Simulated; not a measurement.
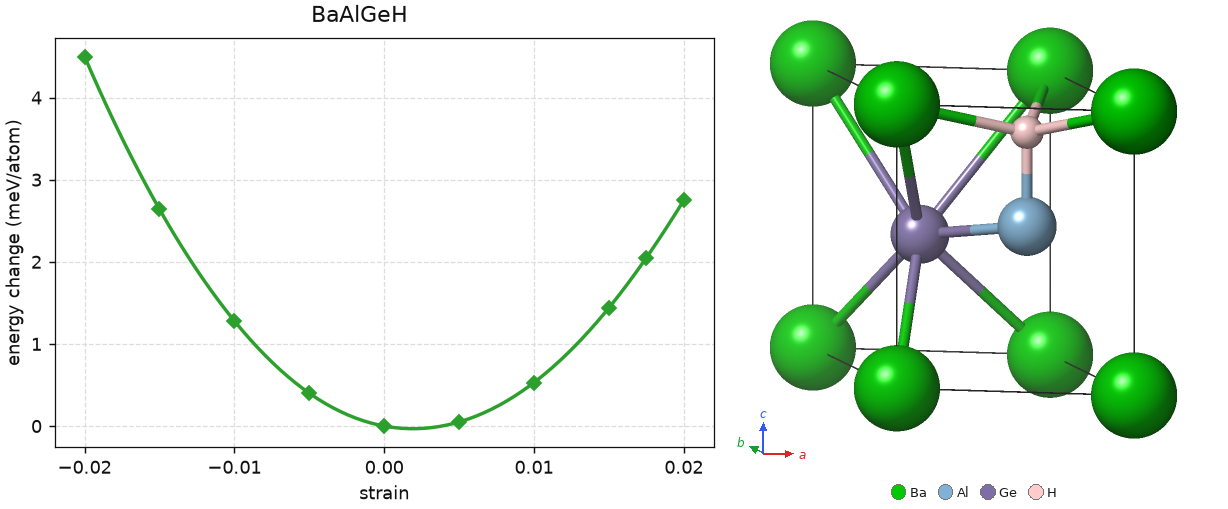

The plot gives the computed energy change against strain for BaAlGeH, space group P3m1 (No. 156). The cell is drawn beside the plot.

Starting cell:
```yaml
crystal:
  lattice:
    - [4.34484, 0.00000, 0.00000]
    - [-2.17242, 3.76274, 0.00000]
    - [0.00000, 0.00000, 5.21606]
  atoms:
    - { symbol: Ba, position: [0.00000, 0.00000, 0.00000] }
    - { symbol: Al, position: [0.66667, 0.33333, 0.53950] }
    - { symbol: Ge, position: [0.33333, 0.66667, 0.45510] }
    - { symbol: H, position: [0.66667, 0.33333, 0.87030] }
```

How it was computed, with an electronic-structure code: homogeneous strain of a crystal along one Voigt pattern with engineering shear, fractional coordinates fixed, by plane-wave density functional theory with PAW datasets, free energies less that of the undisturbed cell, pressure positive in compression; scalar-relativistic. Level: r2SCAN, no spin polarisation.

- wave cutoff: 500 eV
- k mesh: 6×6×6
- occupations: Gaussian
- smearing width: 0.05 eV
- k shift: (0, 0, 0) (mesh steps)
- start: as given
- strain pattern: (0, 1, 0, 0, 0, 0) (xx yy zz yz xz xy with engineering shear)

From this curve and the settings, what does the calculation give for the tensile stress summed over the strain pattern, pressure and gap on the k mesh at the same points?

The tensile stress summed over the strain pattern rises from −3.192 GPa at strain −0.0200 to 2.269 GPa at 0.0200, and changes sign near 0.0020. The pressure falls from 1.652 GPa at strain −0.0200 to −0.788 GPa at 0.0200, and changes sign near 0.0058. The gap on the k mesh stays open and runs from 0.966 eV at strain −0.0200 to 0.999 eV at 0.0200, with its largest value, 1.072 eV, at 0.0000.

```csv
strain,tensile stress summed over the strain pattern (GPa),pressure (GPa),gap on the k mesh (eV)
-0.0200,-3.192,1.652,0.966
-0.0150,-2.420,1.308,1.000
-0.0100,-1.675,0.976,1.032
-0.0050,-0.956,0.655,1.061
0.0000,-0.263,0.346,1.072
0.0050,0.406,0.047,1.053
0.0100,1.050,-0.241,1.035
0.0150,1.671,-0.520,1.016
0.0175,1.973,-0.655,1.007
0.0200,2.269,-0.788,0.999
```

Keep in mind: reference crystal is not relaxed.

Run times: 10 of the runs behind this (r2SCAN single point; inputs of 4 atoms) took 15 to 36 s of wall time each (median 28 s), on one thread of Arm Neoverse V1. Launch command: `dft run input.yaml --threads 1 --pin off --max-ram 2560MiB --backend cpu --events-out ev --progress --plain --runs-dir out`. The hosts were shared, and the program was a development build.
